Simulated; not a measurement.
Single-point calculation of ZrTi$_{15}$O$_{32}$ (charge −1) (part 3 of 4)

Continued. System: ZrTi$_{15}$O$_{32}$ (defect cell, 48 atoms in the cell, total charge −1). Method: DFT PBE, scalar-relativistic, plane waves, PAW, spin-polarised; cutoff 420 eV, 2×2×1 k-mesh, Gaussian smearing of 0.05 eV, collinear spins. The structure derives from a Materials Project entry.

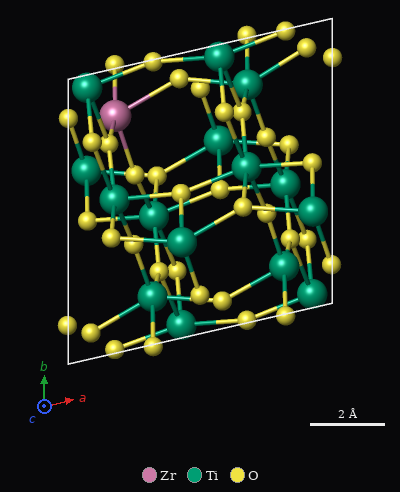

*The input geometry (ball-and-stick view of the cell of the calculation, along the c axis). An atom can appear more than once, as a periodic image.*

## What the program printed, continued
```
--- Forces (eV/Å), atoms counted from 1 ---
  atom   1  Zr    -0.00551171    -0.01054797    -0.13880119
  atom   2  Ti     0.04140036     0.00575925    -0.11980000
  atom   3  Ti    -0.08378804     0.00385514    -0.04082319
  atom   4  Ti    -0.10297886    -0.00505143    -0.03750954
  atom   5  Ti     0.24588719    -0.01180930     0.10690011
  atom   6  Ti     0.00754620    -0.01900158    -0.01208398
  atom   7  Ti     0.16840710     0.00036997     0.10791378
  atom   8  Ti     0.02987945     0.00513950    -0.03779090
  atom   9  Ti    -0.06478980    -0.00136478     0.16539607
  atom  10  Ti    -0.10810729     0.00332639     0.14663088
  atom  11  Ti     0.11313654    -0.02713208     0.05472039
  atom  12  Ti     0.13477881     0.02353306     0.01807590
  atom  13  Ti    -0.15728919     0.01503619    -0.16157912
  atom  14  Ti    -0.06239680    -0.01441378     0.19886201
  atom  15  Ti    -0.15887381    -0.00108014    -0.13816610
  atom  16  Ti    -0.02082243     0.02069528     0.04030443
  atom  17  O      0.08702933     0.00077207    -0.04292697
  atom  18  O     -0.07482351    -0.00113046    -0.05020555
  atom  19  O      0.08374490     0.00129156    -0.06625143
  atom  20  O     -0.07859934     0.00153097    -0.01703613
  atom  21  O      0.02416771     0.01562400    -0.08249150
  atom  22  O     -0.01141466    -0.00791485    -0.09432129
  atom  23  O     -0.09916593     0.00879336    -0.17143633
  atom  24  O     -0.08599223    -0.00013177    -0.16951043
  atom  25  O     -0.00819675    -0.00197940     0.04323195
  atom  26  O     -0.00259328     0.00237523     0.02311693
  atom  27  O     -0.03845058     0.00274390    -0.00909523
  atom  28  O     -0.03094620     0.00165639     0.01828342
  atom  29  O     -0.21366426    -0.00125214     0.11055448
  atom  30  O      0.03078918     0.00831817    -0.02614144
  atom  31  O     -0.17625094    -0.00049374     0.08447692
  atom  32  O      0.04013226    -0.00736900    -0.01270466
  atom  33  O     -0.01823723    -0.00528461    -0.00602410
  atom  34  O      0.03115432     0.02564306    -0.10282137
  atom  35  O     -0.03393045     0.00726207    -0.01982896
  atom  36  O      0.03428163    -0.02444199    -0.10249950
  atom  37  O      0.02134502     0.00461436    -0.17774758
  atom  38  O      0.00819302    -0.00573409    -0.02152963
  atom  39  O      0.02068998    -0.00319485     0.00146882
  atom  40  O      0.02071723    -0.00130828    -0.01110996
  atom  41  O      0.01069077    -0.00185013     0.04112154
  atom  42  O      0.04694420     0.06216371     0.06187292
  atom  43  O      0.00807923     0.00137598     0.05212485
  atom  44  O      0.04128546    -0.05767201     0.06946455
  atom  45  O      0.10630725    -0.03102959     0.08172432
  atom  46  O      0.12557036     0.02718657     0.08450687
  atom  47  O      0.07808884     0.02965401     0.17962896
  atom  48  O      0.07658240    -0.03752938     0.17980103
  max |Σ_I F_I| component: 5.50e-5 eV/Å
--- Band table (eV; the first three rows and the last of 8) ---
  k-point 0 ↑: bands = ["-49.6105", "-49.5469", "-49.5450", "-49.5357", "-49.5242", "-49.5217", "-49.5182", "-49.4972", "-49.4889", "-49.4398", "-49.4254", "-49.4243", "-49.4225", "-49.4183", "-49.4085", "-40.6863", "-26.0208", "-25.9847", "-25.9746", "-25.9634", "-25.9546", "-25.9519", "-25.9282", "-25.9206", "-25.9040", "-25.8977", "-25.8929", "-25.8845", "-25.8757", "-25.8692", "-25.8586", "-25.8509", "-25.8344", "-25.8327", "-25.8220", "-25.8174", "-25.8141", "-25.8048", "-25.7737", "-25.7685",
      "-25.7609", "-25.7566", "-25.7507", "-25.7467", "-25.7399", "-25.7357", "-25.7248", "-25.7232", "-25.7168", "-25.7082", "-25.6946", "-25.6902", "-25.6875", "-25.6845", "-25.6676", "-25.6661", "-25.6628", "-25.6444", "-25.6412", "-25.6257", "-25.6214", "-19.0715", "-19.0625", "-19.0169", "-11.0118", "-10.7177", "-10.4086", "-10.3228", "-10.2213", "-10.2150", "-9.9999", "-9.9472", "-9.8794", "-9.8471", "-9.8285", "-9.7732", "-9.7340", "-9.7253", "-9.7151", "-9.7072",
      "-9.6233", "-9.6079", "-9.5818", "-9.5643", "-9.4595", "-9.4222", "-9.4022", "-9.3833", "-9.3667", "-9.3573", "-9.3377", "-9.3048", "-9.2846", "-9.2699", "-9.2073", "-9.0949", "2.0200", "2.0843", "2.1601", "2.1949", "2.2218", "2.3116", "2.3468", "2.3778", "2.3889", "2.4376", "2.5025", "2.5569", "2.5840", "2.5891", "2.6060", "2.6405", "2.6653", "2.6901", "2.7814", "2.8442", "2.8785", "2.9290", "2.9457", "2.9714",
      "2.9995", "3.0162", "3.0339", "3.1007", "3.1806", "3.1873", "3.2290", "3.2595", "3.3390", "3.4068", "3.4190", "3.4606", "3.4827", "3.5917", "3.6742", "3.7916", "3.8895", "3.9154", "3.9430", "3.9535", "4.0159", "4.0592", "4.1237", "4.2083", "4.2450", "4.3124", "4.3776", "4.3889", "4.4681", "4.4881", "4.5633", "4.5986", "4.6254", "4.6663", "4.7093", "4.8832", "4.9207", "4.9670", "5.0241", "5.0442",
      "5.0555", "5.0616", "5.0891", "5.1238", "5.1458", "5.1569", "5.1851", "5.1972", "5.2149", "5.2465", "5.2792", "5.2954", "5.3765", "5.3887", "5.4480", "5.5200", "5.5350", "5.5521", "5.5834", "5.6423", "5.6935", "5.8731", "5.8920", "6.0039", "6.0260", "6.1492", "6.1830", "6.1921", "6.2139", "6.2644", "6.2946", "6.3362", "9.3104", "9.5471", "9.5510", "9.5606", "9.6464", "9.6987", "9.7225", "9.7532",
      "9.8372", "9.8522", "9.8716", "9.9226", "9.9684", "10.0265", "10.0667", "10.1415", "10.1925", "10.3743", "10.4176", "10.4200", "10.4797", "10.4951", "10.5259", "10.5555", "10.6275", "10.6969", "10.8190", "10.8845", "10.9102", "10.9506", "10.9869", "11.0119", "11.0301", "11.0782", "11.1017", "11.1427", "11.1963", "11.2369", "11.3078", "11.3993", "11.4092", "11.4475", "11.5082", "11.5332", "11.6492", "11.6559", "11.6835", "11.7390",
      "11.7880", "11.8487"]
  k-point 1 ↑: bands = ["-49.6105", "-49.5468", "-49.5451", "-49.5356", "-49.5242", "-49.5216", "-49.5183", "-49.4973", "-49.4889", "-49.4397", "-49.4254", "-49.4243", "-49.4225", "-49.4183", "-49.4084", "-40.6863", "-26.0214", "-25.9805", "-25.9767", "-25.9728", "-25.9566", "-25.9442", "-25.9248", "-25.9209", "-25.9103", "-25.9002", "-25.8909", "-25.8845", "-25.8738", "-25.8597", "-25.8497", "-25.8476", "-25.8396", "-25.8318", "-25.8203", "-25.8164", "-25.8107", "-25.8051", "-25.7893", "-25.7786",
      "-25.7612", "-25.7568", "-25.7509", "-25.7496", "-25.7414", "-25.7331", "-25.7277", "-25.7240", "-25.7159", "-25.7018", "-25.6922", "-25.6887", "-25.6870", "-25.6758", "-25.6724", "-25.6673", "-25.6625", "-25.6450", "-25.6426", "-25.6251", "-25.6222", "-19.0716", "-19.0625", "-19.0169", "-10.8663", "-10.8514", "-10.3678", "-10.3462", "-10.2601", "-10.1709", "-10.0607", "-9.9942", "-9.8774", "-9.8344", "-9.8090", "-9.7727", "-9.7548", "-9.7303", "-9.7139", "-9.7110",
      "-9.6385", "-9.5925", "-9.5749", "-9.5391", "-9.4744", "-9.4362", "-9.3973", "-9.3904", "-9.3590", "-9.3416", "-9.3282", "-9.2959", "-9.2837", "-9.2587", "-9.2071", "-9.0824", "1.9812", "2.0699", "2.1369", "2.1871", "2.2611", "2.3339", "2.3740", "2.4446", "2.4485", "2.4605", "2.4931", "2.5103", "2.5348", "2.5572", "2.5838", "2.6032", "2.6648", "2.6672", "2.7415", "2.8061", "2.9189", "2.9416", "2.9700", "3.0041",
      "3.0252", "3.1071", "3.1264", "3.1494", "3.1674", "3.1727", "3.2225", "3.2402", "3.2904", "3.3018", "3.3150", "3.4949", "3.5845", "3.6247", "3.6526", "3.7182", "3.8311", "3.8606", "3.9349", "4.0177", "4.0974", "4.1316", "4.1591", "4.1872", "4.3155", "4.3468", "4.3970", "4.4117", "4.4492", "4.4782", "4.5055", "4.5110", "4.6367", "4.6768", "4.7110", "4.7434", "4.7718", "4.8462", "4.8921", "4.9200",
      "5.0329", "5.0727", "5.0837", "5.1186", "5.1975", "5.2211", "5.2467", "5.2694", "5.3556", "5.3590", "5.4135", "5.4529", "5.4860", "5.4874", "5.5084", "5.5245", "5.5969", "5.6338", "5.6676", "5.7202", "5.7372", "5.7866", "5.8221", "5.8524", "5.8806", "5.9004", "6.0324", "6.0826", "6.1722", "6.2538", "6.3048", "6.3647", "9.3673", "9.4193", "9.6236", "9.6514", "9.6718", "9.6996", "9.7316", "9.7532",
      "9.8840", "9.9247", "9.9461", "9.9930", "10.0138", "10.0358", "10.1229", "10.1301", "10.1623", "10.1787", "10.2892", "10.3804", "10.3968", "10.4564", "10.5181", "10.5622", "10.6761", "10.6925", "10.7319", "10.8232", "10.8443", "10.9253", "11.0025", "11.0277", "11.0286", "11.0434", "11.1312", "11.1638", "11.2452", "11.2480", "11.3636", "11.4054", "11.4388", "11.4737", "11.5140", "11.5951", "11.6606", "11.6645", "11.6836", "11.7186",
      "11.8488", "11.9389"]
  k-point 2 ↑: bands = ["-49.6105", "-49.5467", "-49.5449", "-49.5361", "-49.5241", "-49.5210", "-49.5189", "-49.4973", "-49.4889", "-49.4398", "-49.4254", "-49.4243", "-49.4226", "-49.4182", "-49.4085", "-40.6863", "-26.0204", "-25.9851", "-25.9748", "-25.9618", "-25.9546", "-25.9503", "-25.9294", "-25.9159", "-25.9021", "-25.8963", "-25.8836", "-25.8723", "-25.8625", "-25.8529", "-25.8454", "-25.8348", "-25.8326", "-25.8244", "-25.8208", "-25.8146", "-25.8090", "-25.7993", "-25.7922", "-25.7851",
      "-25.7814", "-25.7707", "-25.7645", "-25.7614", "-25.7533", "-25.7443", "-25.7370", "-25.7261", "-25.7239", "-25.6903", "-25.6858", "-25.6767", "-25.6721", "-25.6716", "-25.6626", "-25.6606", "-25.6584", "-25.6545", "-25.6536", "-25.6468", "-25.6369", "-19.0716", "-19.0675", "-19.0167", "-10.6917", "-10.6768", "-10.3840", "-10.3610", "-10.1930", "-10.1622", "-10.0662", "-10.0059", "-9.8958", "-9.8654", "-9.8256", "-9.7779", "-9.7523", "-9.7170", "-9.6957", "-9.6775",
      "-9.6477", "-9.6122", "-9.5548", "-9.5461", "-9.5180", "-9.4910", "-9.4687", "-9.4274", "-9.4018", "-9.3481", "-9.3430", "-9.3346", "-9.3138", "-9.2862", "-9.2603", "-9.0937", "1.9824", "2.0382", "2.0464", "2.0683", "2.2177", "2.2584", "2.2630", "2.2836", "2.3902", "2.4042", "2.4776", "2.5116", "2.5313", "2.5753", "2.5819", "2.6038", "2.6213", "2.6243", "2.7979", "2.8435", "2.8922", "2.9077", "2.9413", "2.9760",
      "3.0131", "3.0343", "3.1859", "3.2076", "3.3130", "3.3396", "3.3864", "3.4263", "3.4612", "3.4781", "3.5333", "3.5584", "3.7078", "3.7246", "3.7563", "3.7705", "3.7863", "3.8181", "3.9239", "3.9809", "4.0360", "4.0847", "4.1298", "4.1598", "4.2723", "4.2904", "4.3258", "4.3481", "4.4769", "4.4935", "4.5041", "4.5234", "4.5257", "4.5579", "4.7048", "4.7286", "4.7716", "4.7971", "4.8603", "4.8842",
      "4.9011", "4.9553", "5.0243", "5.0407", "5.1094", "5.1231", "5.1898", "5.1982", "5.2454", "5.2485", "5.3701", "5.4522", "5.4891", "5.5708", "5.6280", "5.7046", "5.7767", "5.8015", "5.8435", "5.8573", "5.8787", "5.9023", "6.0364", "6.0479", "6.1069", "6.1478", "6.1795", "6.2168", "6.2399", "6.2835", "6.3353", "6.3522", "9.6047", "9.6132", "9.6459", "9.6886", "9.7070", "9.7200", "9.8070", "9.8250",
      "9.8333", "9.8592", "9.8702", "9.9103", "9.9707", "9.9850", "10.0097", "10.0362", "10.0764", "10.0855", "10.1467", "10.2297", "10.2881", "10.2993", "10.3984", "10.4043", "10.5525", "10.5713", "10.6026", "10.6275", "10.6546", "10.6918", "10.7515", "10.8584", "10.8942", "10.9227", "10.9600", "10.9808", "11.0024", "11.0172", "11.0764", "11.1120", "11.1586", "11.2014", "11.2237", "11.2483", "11.3026", "11.5069", "11.6810", "11.7232",
      "11.8661", "11.9779"]
  k-point 3 ↓: bands = ["-49.6105", "-49.5467", "-49.5450", "-49.5360", "-49.5241", "-49.5210", "-49.5190", "-49.4973", "-49.4890", "-49.4398", "-49.4254", "-49.4243", "-49.4226", "-49.4182", "-49.4084", "-40.6863", "-26.0213", "-25.9801", "-25.9770", "-25.9725", "-25.9561", "-25.9444", "-25.9263", "-25.9165", "-25.9095", "-25.8949", "-25.8765", "-25.8644", "-25.8554", "-25.8506", "-25.8390", "-25.8350", "-25.8292", "-25.8236", "-25.8187", "-25.8162", "-25.8110", "-25.8078", "-25.7997", "-25.7925",
      "-25.7862", "-25.7745", "-25.7670", "-25.7624", "-25.7510", "-25.7454", "-25.7371", "-25.7252", "-25.7228", "-25.6906", "-25.6811", "-25.6763", "-25.6693", "-25.6667", "-25.6641", "-25.6623", "-25.6584", "-25.6559", "-25.6503", "-25.6485", "-25.6400", "-19.0718", "-19.0675", "-19.0167", "-10.5812", "-10.5764", "-10.5040", "-10.4926", "-10.1192", "-10.1025", "-10.0526", "-10.0470", "-9.9346", "-9.8903", "-9.8784", "-9.8540", "-9.7449", "-9.7137", "-9.6936", "-9.6716",
      "-9.6392", "-9.6146", "-9.5672", "-9.5609", "-9.4861", "-9.4717", "-9.4572", "-9.4259", "-9.3836", "-9.3569", "-9.3492", "-9.3396", "-9.2910", "-9.2654", "-9.2484", "-9.0811", "1.9751", "2.0234", "2.0350", "2.0547", "2.2725", "2.2871", "2.3223", "2.3423", "2.3934", "2.4070", "2.4289", "2.4703", "2.5039", "2.5072", "2.6117", "2.6184", "2.6388", "2.6724", "2.7118", "2.7357", "2.9187", "2.9403", "2.9464", "2.9647",
      "3.0510", "3.0737", "3.2076", "3.2291", "3.3417", "3.3531", "3.3724", "3.4191", "3.4510", "3.4893", "3.5215", "3.5396", "3.5472", "3.5733", "3.6969", "3.7645", "3.9795", "3.9883", "4.0035", "4.0078", "4.0410", "4.0669", "4.1908", "4.1937", "4.2136", "4.2489", "4.2705", "4.2836", "4.4167", "4.4226", "4.4614", "4.4907", "4.5320", "4.5560", "4.6391", "4.7058", "4.7610", "4.8103", "4.8513", "4.8832",
      "4.9822", "4.9914", "5.1026", "5.1311", "5.1644", "5.1717", "5.2103", "5.2444", "5.2789", "5.2947", "5.3633", "5.4651", "5.5675", "5.6163", "5.6857", "5.7027", "5.7780", "5.8123", "5.8340", "5.8870", "5.9056", "5.9187", "5.9484", "5.9577", "6.0778", "6.1330", "6.1448", "6.1612", "6.1726", "6.1934", "6.2534", "6.2820", "9.5743", "9.6004", "9.6141", "9.6635", "9.7522", "9.7779", "9.7901", "9.8426",
      "9.8628", "9.8787", "9.9016", "9.9284", "9.9328", "9.9538", "10.0045", "10.0168", "10.0497", "10.1189", "10.1599", "10.2133", "10.2669", "10.3005", "10.3632", "10.3895", "10.5848", "10.6141", "10.6430", "10.6628", "10.7019", "10.7092", "10.7696", "10.8265", "10.8780", "10.9027", "10.9394", "10.9868", "11.0192", "11.0330", "11.0711", "11.0861", "11.1238", "11.1347", "11.1711", "11.2138", "11.2265", "11.5956", "11.6995", "11.7414",
      "11.9062", "12.0367"]
```

Time and hardware: the run behind this (48 atoms in its input) took 3.9 min on 4 threads of Intel Xeon Platinum 8488C (Sapphire Rapids), with a peak memory of 3.1 GiB. The command was `dft run input.yaml --threads 4 --pin off --max-ram 10240MiB --backend cpu --events-out ev --progress --plain --runs-dir out`. The host was shared with other jobs. The program was a development build.
